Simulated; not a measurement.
System: HfTe3.

The calculation's input:

```
crystal:
  lattice:
    - [5.9965095864, 0.0, 0.0]
    - [0.0, 3.8506547348, 0.0]
    - [-0.6697325194, 0.0, 10.5275814083]
  atoms:
    - { symbol: Hf, position: [0.2687831742, 0.75, 0.1631071269] }
    - { symbol: Hf, position: [0.7312168258, 0.25, 0.8368928731] }
    - { symbol: Te, position: [0.469164063, 0.75, 0.6784180116] }
    - { symbol: Te, position: [0.530835937, 0.25, 0.3215819884] }
    - { symbol: Te, position: [0.7557344262, 0.75, 0.0527255896] }
    - { symbol: Te, position: [0.2442655738, 0.25, 0.9472744104] }
    - { symbol: Te, position: [0.9566744238, 0.75, 0.6775793998] }
    - { symbol: Te, position: [0.0433255762, 0.25, 0.3224206002] }
basis:
  ecutwfc: 420
kpoints:
  mp_grid: { grid: [6, 10, 4] }
hamiltonian:
  xc: pbe
scf:
  occupations: { method: gaussian, width: 0.1 }
output:
  forces: true
  stress: true
  eigenvalues: true
  write_density: true
  write_potential: true
  elf: true
  volumetric_format: npy
relax:
  adjacent_minimum: "off"
  f_tol: 0.01
  max_steps: 80
  cell: { stress_tol: 0.05 }
```

Command:

```sh
dft run input.yaml --threads 1 --pin off --max-ram 2560MiB --backend cpu --events-out ev --progress --plain --runs-dir out
```

Below, planes, directions and counts refer to the conventional cell (a = 5.95 Å, b = 3.91 Å, c = 10.59 Å, α = 90.00°, β = 93.75°, γ = 90.00°).

The fields are those of the run's last geometry, not of the input's.

Space group P2₁/m; a structure taken from a database or generated by program, which may or may not match a known phase.

Method: DFT PBE, scalar-relativistic, plane waves, PAW.

> What will maps of the valence pseudo-density and electron localisation function show?

Te–Te (3.06 Å): ρ is about 0.27 e/Å³ halfway; the ELF is about 0.45 at the midpoint.
Hf–Te (3.20 Å): ρ is about 0.21 e/Å³ halfway; the ELF peaks at about 0.80 in the valence shell of Te, 1.4 Å from its nucleus, and is about 0.55 at the midpoint.

> Does the calculation give a band gap?

It is gapless in this calculation (a metal or semimetal).

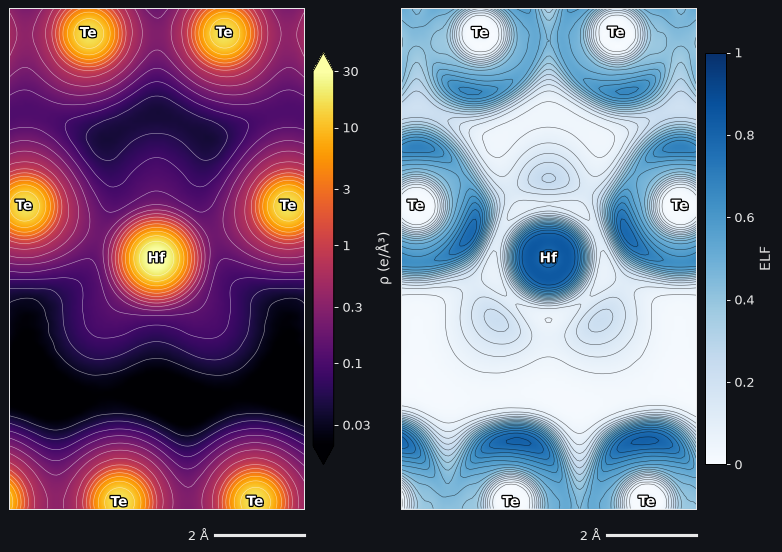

Computed valence pseudo-density and electron localisation function on the (010) plane of the conventional cell, in this order. 

In a PAW calculation such maps are meaningful between the atoms, not at the nuclei.

Timing: a run of the PBE cell relaxation behind this (8 atoms in its input) took 14 min on one thread of Arm Neoverse V1, with a peak memory of 1.3 GiB. The host was shared, so the time is rough. The program was a development build.
